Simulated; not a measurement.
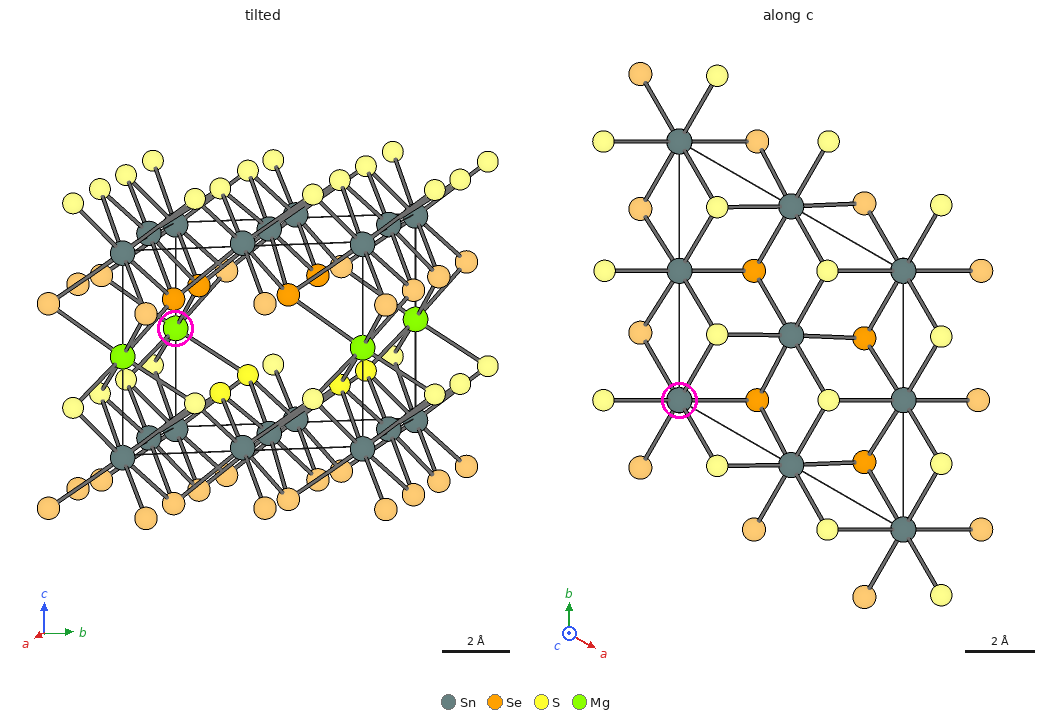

An orthographic ball-and-stick view of the structure, slightly off an axis and along the c axis. The frame is the conventional unit cell; atoms at its boundary are shown with their periodic copies. Every bond is drawn to its end, so some atoms lie outside the box, in fainter colours.

Pairs joined by sticks: Mg–S up to 3.20 Å, Mg–Se up to 3.39 Å, S–Sn up to 3.17 Å, Se–Sn up to 3.37 Å (cut-off distances).

Q: Determine the stoichiometry.

A: MgSn4Se4S4. The cell holds 1 Mg, 4 Sn, 4 Se, 4 S, counting shared atoms by their share.

Q: Look at the ringed atom: what is it and what does it bond to?

A: It is the only magnesium atom in the cell, bonded to three Se and three S in an octahedral arrangement (about 2.8 Å to Se, 2.6 Å to S).

Q: Lattice type?

A: Primitive hexagonal lattice; the crystal system is trigonal.

Q: How far does the bonding extend?

A: The bonds build a three-dimensional framework.

Its origin is a structure based on an entry of the Materials Project. The geometry comes from a coarse first relaxation with DFT PBE+D3(BJ), scalar-relativistic, plane waves, PAW.

The PBE+D3(BJ) cell relaxation behind this (13 atoms in its input) took 1.9 min of wall time on 2 threads of Arm Neoverse V2, with a peak memory of 0.83 GiB. The command was `dft run input.yaml --threads 2 --pin off --max-ram 5120MiB --backend cpu --events-out ev --progress --plain --runs-dir out`. The host was shared, and the program was a development build.
